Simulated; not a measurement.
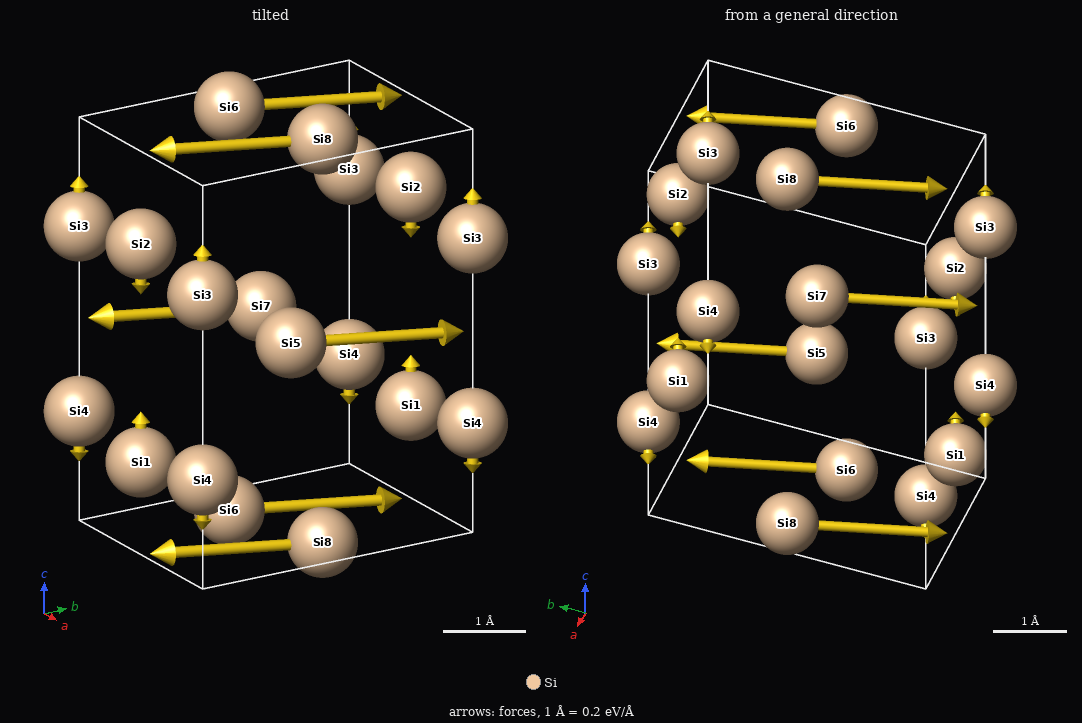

Figure: spheres-only view slightly off an axis and from a general direction. The cell (the run's own, in a reduced setting) is drawn as a box. The arrows are the computed forces on the atoms.

System: Si. The calculation used DFT LDA, scalar-relativistic, plane waves, PAW, with plane-wave cutoff 420 eV, k-points about 0.16 Å⁻¹ apart, Gaussian smearing of 0.15 eV, no spin polarisation.

Q: Would an optimiser stop at this geometry?

A: No. The atoms still feel forces of up to about 0.37 eV/Å, far above a usual threshold of 0.01 to 0.03 eV/Å.

Q: Where is the maximum force, and how large is it?

A: Si5, Si6, Si7 and Si8, about 0.37 eV/Å.

The initial geometry was a structure listed in the Materials Project. The cell was then strained or its atoms displaced on purpose. A calculation with the program used it as input.

Cost: the LDA single point behind this (8 atoms in its input) took 11 s of wall time on 2 threads of virtual AMD Turin (Zen 5), with a peak memory of 0.6 GiB. The host was shared, so the time is rough. The program was a development build.
